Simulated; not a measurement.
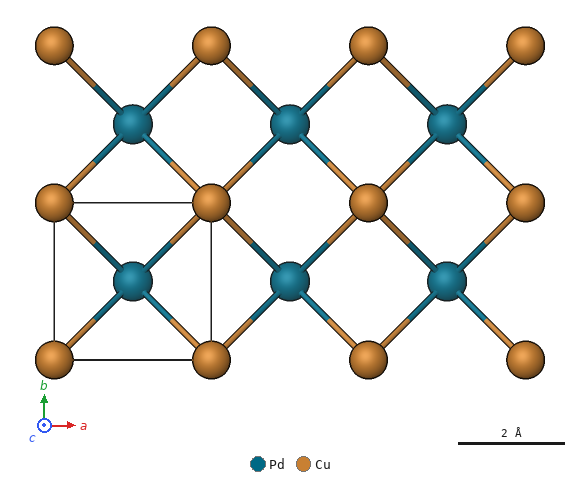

This is the input geometry for a relaxation of crystalline CuPd (set up in Pm-3m). The picture is a ball-and-stick view of the cell of the calculation, repeated 3 × 2 × 1 with one cell outlined, seen along the c axis.

The run lets cell and atoms move.

The calculation used Kohn-Sham DFT of a periodic cell, PBEsol, built-in PAW.

Input
```yaml
crystal:
  lattice:
    - [2.988, 0.0, 0.0]
    - [0.0, 2.988, 0.0]
    - [0.0, 0.0, 2.988]
  atoms:
    - { symbol: Pd, position: [0.5, 0.5, 0.5] }
    - { symbol: Cu, position: [0.0, 0.0, 0.0] }
hamiltonian:
  xc: pbesol
  pseudopotentials: { kind: paw }
kpoints:
  mp_grid: { grid: [9, 9, 9] }
scf:
  occupations: { method: fermi_dirac, width: 0.05 }
output:
  forces: true
  stress: true
  eigenvalues: true
relax:
  f_tol: 0.01
  max_steps: 40
  cell: { stress_tol: 0.05 }
```

Command:
```bash
dft run input.yaml --threads 2 --pin off --max-ram 5632MiB --backend cpu --events-out ev --progress --plain --runs-dir out
```

**Predict the outcome.**

After 1 accepted move (2 points after the start) the energy has fallen by 10.0 meV per cell of the calculation. All forces vanish by symmetry, so only the cell relaxes. Pressure: −4.53 GPa at the start and 0.05 GPa at the end. At 1 point the geometry stayed and the basis and grid were re-selected for the new cell (energy shift of 0.4 meV per cell of the calculation at most each time). The atoms keep their places relative to the cell (all moves are under 0.005 Å). The drawn cell changes as follows: a = b = c 2.988 → 2.962 Å (−0.9 %); the volume changes by −2.6 %. Near-neighbour distances that change, for instance: Cu–Pd 2.588 → 2.565 Å. The space group stays Pm-3m (No. 221).

Step by step:

| step | E − E(0), meV/atom | pressure, GPa | volume, Å³/atom | note |
| --- | --- | --- | --- | --- |
| 0 | 0.00 | -4.53 | 13.339 |  |
| 1 | -5.22 | 0.03 | 12.990 |  |
| 2 | -5.02 | 0.05 | 12.990 | same geometry, new basis |

The end point in the same view:

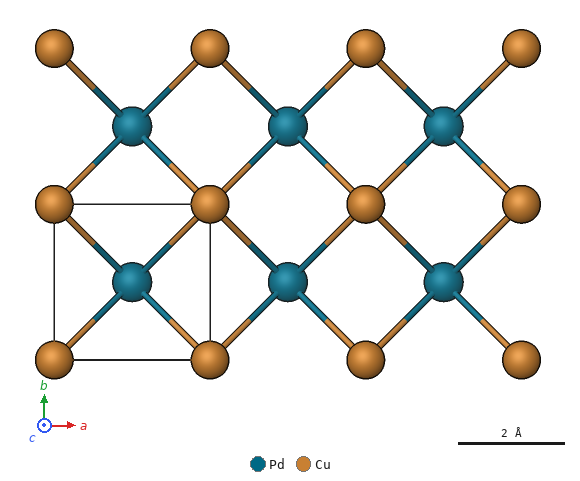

Run time: the PBEsol cell relaxation behind this (2 atoms in its input) needed 2.4 s (wall time) on 2 threads of Arm Neoverse V1, with a peak memory of 0.31 GiB. The host was shared with other jobs. The program was a development build.
